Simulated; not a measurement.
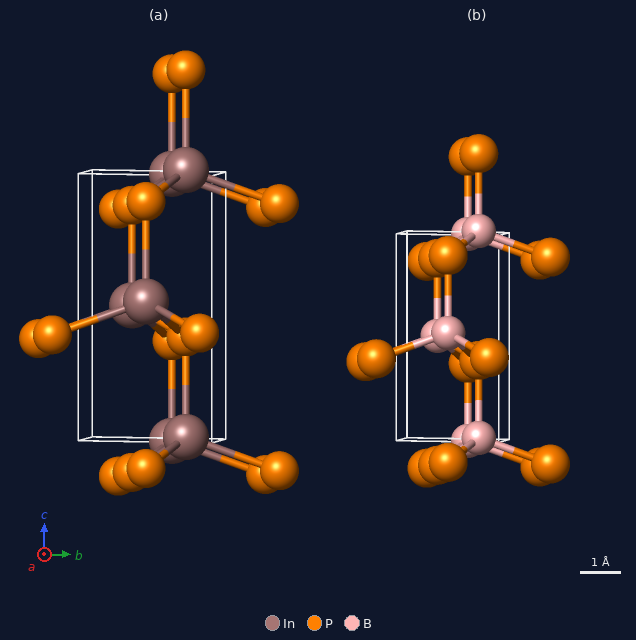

Left: a crystal of InP (set up in P6_3mc). Right: the same structure after one change, at the same scale. A ball-and-stick model of the cell of the calculation, repeated 2 × 1 × 1 with one cell outlined, seen from a free direction.

These are results of DFT PBEsol, scalar-relativistic, plane waves, PAW, not measurements. Set-up: plane-wave cutoff 420 eV; k-point mesh 12 × 12 × 6; occupations gaussian; smearing width 0.02 eV; no spin polarisation.

Q: What distinguishes the right structure from the left one?

A: Every indium atom is replaced by boron, which gives BP. Cell and atoms are relaxed again (to zero pressure within 0.1 GPa, forces under 0.01 eV/Å).

Q: What does the change do?

A: The volume per atom goes from 25.38 to 11.55 Å³. The volume changes by −54.5 %, with a = b 4.149 → 3.180 Å (−23.4 %), c 6.811 → 5.275 Å (−22.6 %). The space group stays P6_3mc (No. 186).

Timing: of two of the runs behind this (PBEsol cell relaxation; inputs of 4 atoms), the shorter took 17 s of wall time and the longer 73 s, on one thread of AMD EPYC 7R43 (Zen 3) or Intel Xeon Platinum 8259CL (Skylake/Cascade Lake). The hosts were shared with other jobs. The program was a development build.
